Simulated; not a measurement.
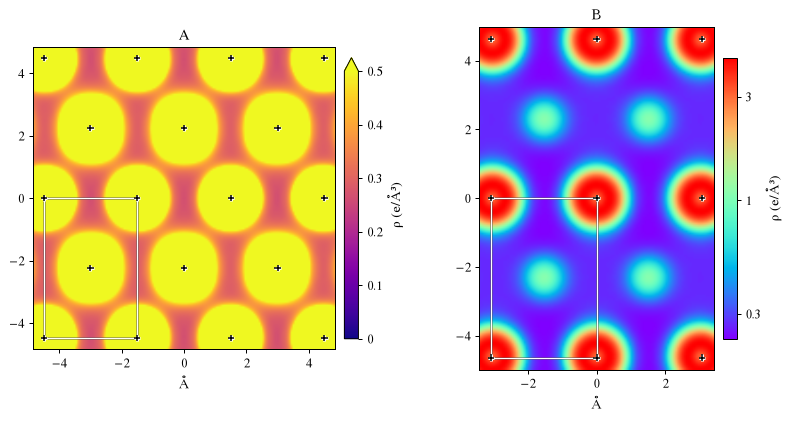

The valence charge density (pseudo) of 2 systems, each on a plane through atoms (crosses mark nuclei in the plane).

Computed with DFT r2SCAN, scalar-relativistic, plane waves, PAW.

System 1: Ta, the (100) plane of the conventional cell. Space group P6₃/mmc; a cell that goes back to a database of computed crystals (as listed there, or changed since), not necessarily the ambient phase; computed pressure about −3 GPa in this cell.

```xyz
2
Lattice="3.0618 0.0000 0.0000 -1.5309 2.6516 0.0000 0.0000 0.0000 4.6358" Properties=species:S:1:pos:R:3 pbc="T T T"
Ta    1.5309    0.8839    3.4768
Ta    0.0000    1.7678    1.1589
```

System 2: TaRu, the (101̄) plane of the conventional cell. Space group P4/mmm; changed on purpose from its base cell (equal strain along all axes, cell held, atoms relaxed: -1.5 %); computed pressure about 13 GPa in this cell; computed without spin polarisation.

```cif
data_structure
_symmetry_space_group_name_H-M 'P 1'
_symmetry_Int_Tables_number 1
_cell_length_a 2.9977
_cell_length_b 2.9977
_cell_length_c 3.3427
_cell_angle_alpha 90.000
_cell_angle_beta 90.000
_cell_angle_gamma 90.000
_cell_volume 30.04
loop_
_atom_site_label
_atom_site_type_symbol
_atom_site_fract_x
_atom_site_fract_y
_atom_site_fract_z
_atom_site_occupancy
Ta1 Ta 0.50000 0.50000 0.50000 1
Ru1 Ru 0.00000 0.00000 0.00000 1
```

Match each panel to its system.

Answer. Panel A is system 2, TaRu: the plane holds Ta and Ru. Ta–Ru (2.70 Å): ρ is about 0.38 e/Å³ halfway. Panel B is system 1, Ta: the plane holds Ta. Ta–Ta (3.06 Å): ρ is about 0.24 e/Å³ halfway.

Of two timed runs behind this (r2SCAN single point; inputs of 2 atoms), the shorter took 59 s of wall time and the longer 74 s, on one thread of Intel Xeon Platinum 8259CL (Skylake/Cascade Lake) or Intel Xeon at 2.5 GHz (Skylake/Cascade Lake). Launch command: `dft run input.yaml --threads 1 --pin off --max-ram 2560MiB --backend cpu --events-out ev --progress --plain --runs-dir out`. The hosts were shared, so the times are rough. The program was a development build.
